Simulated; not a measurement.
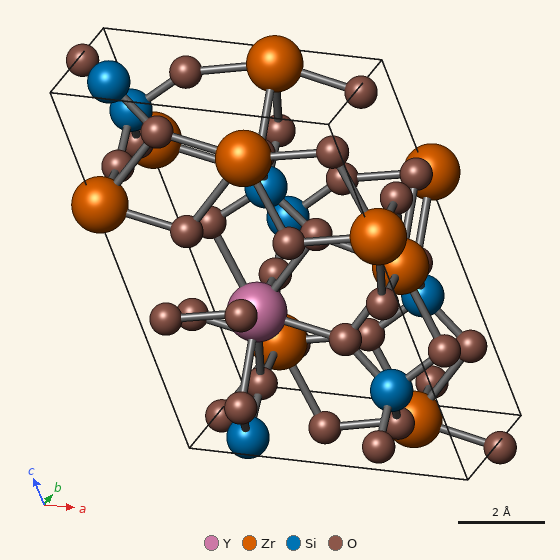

A ball-and-stick rendering, viewed from a general direction. Lines trace the edges of the supercell. The host is ZrSiO$_{4}$, in a cell of 36 sites, and the cell is neutral.

Question: What defect is present?

Answer: Yttrium on a zirconium site (a substitutional impurity). It is bonded to eight O at about 2.2 to 2.4 Å. Some metal-metal contacts may not be counted.

Setup: DFT PBE, scalar-relativistic, plane waves, PAW; an energy cutoff of 420 eV, the zone sampled with 2×2×2 points, Gaussian smearing of 0.01 eV, collinear spins.

Question: Is the defect magnetic?

Answer: Yes, a net moment of 1.0 μB per cell in this solution.

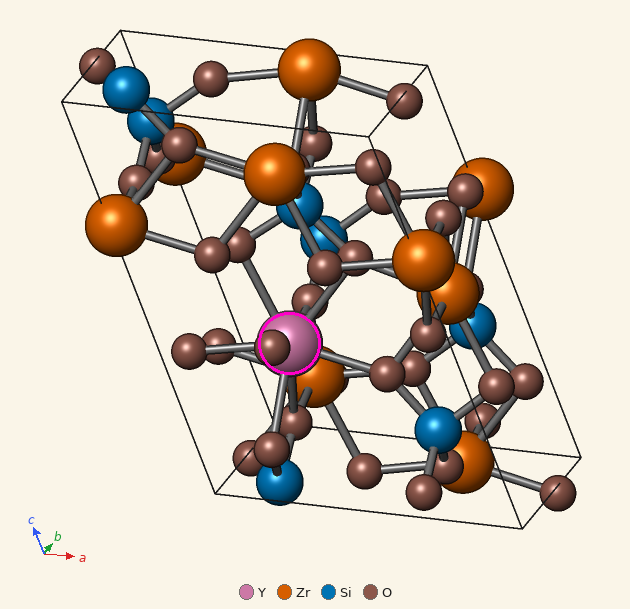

The same cell with a ring at the defect's site.

The atoms were relaxed in the host's cell with DFT PBE, scalar-relativistic, plane waves, PAW.

The PBE relaxation behind this (36 atoms in its input) took 89 s (wall time) on 4 threads of Intel Xeon 6975P-C (Granite Rapids), with a peak memory of 2.1 GiB. The machine was shared with other jobs. The program was a development build.
